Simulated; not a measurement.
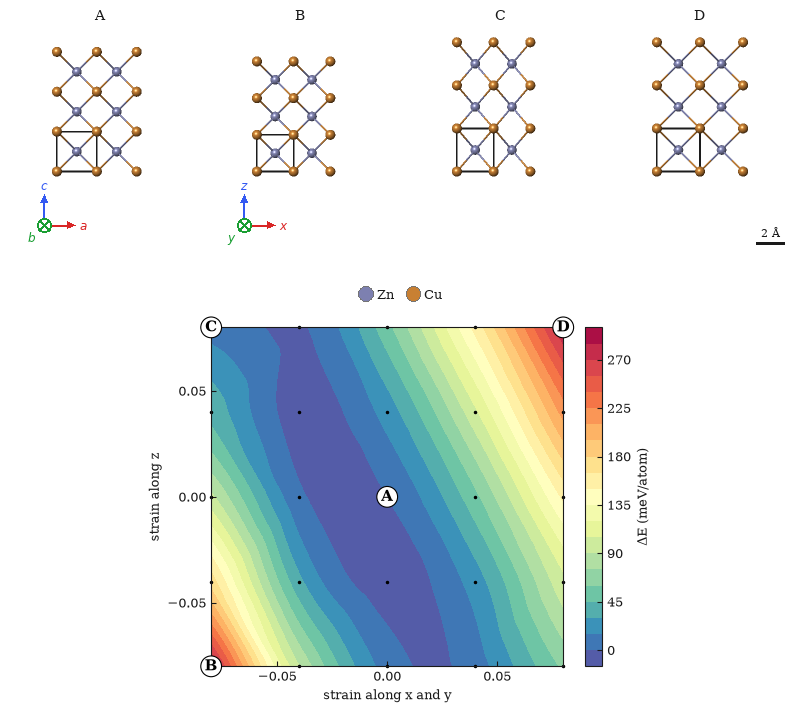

Crystalline ZnCu (Pm-3m): the cell is strained equally along x and y and separately along z, with the atoms kept at their fractional coordinates. x, y and z are the Cartesian axes of the input. The map is interpolated between the computed points (dots). The lettered frames are marked on it. The picture is a ball-and-stick view of the cell of the calculation, repeated 2 × 3 × 3 with one cell outlined, seen along the b axis.

Computed with DFT PBEsol, scalar-relativistic, plane waves, PAW. Set-up: plane-wave cutoff 420 eV; k-point mesh 16 × 16 × 16; occupations gaussian; smearing width 0.15 eV; no spin polarisation. Energies (free energies at the smearing named) are counted from the cell as listed in its source, which wasn't relaxed.

> Describe the energy landscape.

In pairs of (strain along x and y; strain along z): the lowest computed point lies at (0.000, −0.040) (−7.0 meV/atom), the highest at (−0.080, −0.080) (286.4 meV/atom). The valley is tilted: raising the in-plane strain is made harder by raising the strain along z. Over the ranges scanned the energy rises more along the first axis, the in-plane strain. The pressure runs from −18.7 GPa at (0.080, 0.080) to 49.2 GPa at (−0.080, −0.080). The frames lie at A (0.000, 0.000): 0.0 meV/atom, B (−0.080, −0.080): 286.4 meV/atom, C (−0.080, 0.080): 8.3 meV/atom, D (0.080, 0.080): 283.6 meV/atom.

Time and hardware: 25 of the runs behind this (PBEsol single point; inputs of 2 atoms) needed 4.2 to 14 s of wall time each (median 11 s), on one thread of Arm Neoverse N1 or Arm Neoverse V1. Launch command of the longest: `dft run input.yaml --threads 1 --pin off --max-ram 2560MiB --backend cpu --events-out ev --progress --plain --runs-dir out`. The hosts were shared, so the times are rough. The program was a development build.
